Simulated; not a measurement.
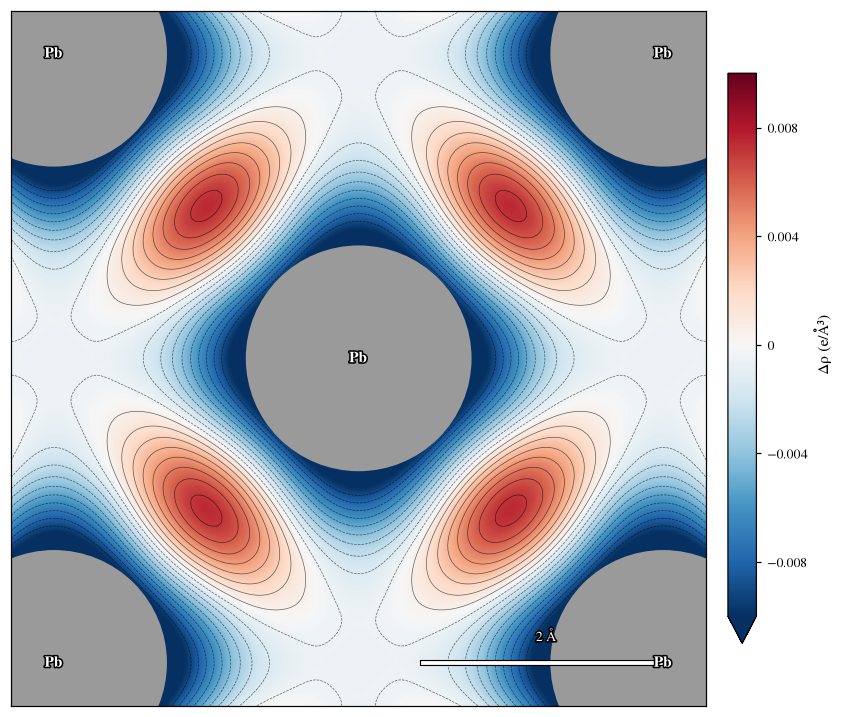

Figure. Pb. Bonding charge density, ρ(crystal) − Σ ρ(neutral atoms): a map on the (010) plane of the conventional cell, with grey discs over the atomic cores. Cores are masked to 0.9 Å (Pb).

Space group Fm-3m; the calculation finds a residual pressure of about 3 GPa at this fixed cell.

Method: DFT PBE, scalar-relativistic, plane waves, PAW.

The plotted fields are those of the smooth pseudo-waves, so they aren't physical inside the PAW spheres.

```cif
data_structure
_symmetry_space_group_name_H-M 'P 1'
_symmetry_Int_Tables_number 1
_cell_length_a 4.9500
_cell_length_b 4.9500
_cell_length_c 4.9500
_cell_angle_alpha 90.000
_cell_angle_beta 90.000
_cell_angle_gamma 90.000
_cell_volume 121.29
loop_
_atom_site_label
_atom_site_type_symbol
_atom_site_fract_x
_atom_site_fract_y
_atom_site_fract_z
_atom_site_occupancy
Pb1 Pb 0.00000 0.00000 0.00000 1
Pb2 Pb 0.50000 0.50000 0.00000 1
Pb3 Pb 0.50000 0.00000 0.50000 1
Pb4 Pb 0.00000 0.50000 0.50000 1
```

Read the map: where is density gained and where lost?

Pb–Pb (3.50 Å): Δρ is +0.007 e/Å³ at the midpoint.
- Over the whole cell, outside the masked cores, the largest gain, 0.009 e/Å³, lies 2.1 Å from a lead nucleus, and the largest loss lies at the edge of the masked core of Pb.
- In all about 0.07 e an atom is rearranged against the free atoms.

Metal or insulator at this level?

It is a metal at this level of theory.

The run behind this took 3.7 s on one thread of Arm Neoverse V1, with a peak memory of 0.29 GiB. Command: `dft run input.yaml --threads 1 --pin off --max-ram 2560MiB --backend cpu --events-out ev --progress --plain --runs-dir out`. The host was shared, and the program was a development build.
